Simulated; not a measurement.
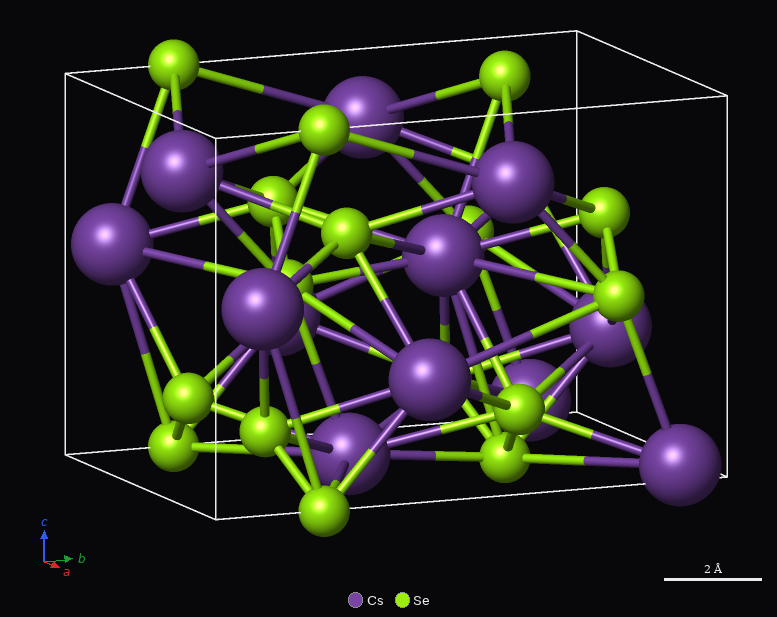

Structure drawing (ball-and-stick), viewed slightly off an axis. The lines enclose the conventional unit cell; boundary atoms appear with their images.

Unit-cell dimensions: a = 7.73 Å, b = 11.56 Å, c = 8.03 Å, α = 90.00°, β = 90.00°, γ = 90.00°.

The composition is Cs₂Se₃.

Which Bravais lattice does it have?

Base-centred orthorhombic.

Which of the 230 space groups is it?

Cmc2_1 (No. 36), with Cs on 4a, Cs on 4a, Se on 8b and Se on 4a.

The starting point was a structure listed in the Materials Project. The structure drawn was relaxed with DFT, PBEsol, plane waves, PAW.

The PBEsol relaxation behind this (10 atoms in its input) took 3.4 min of wall time on 4 threads of AMD EPYC (Zen 3), with a peak memory of 1.2 GiB. The host was shared, and the program was a development build.
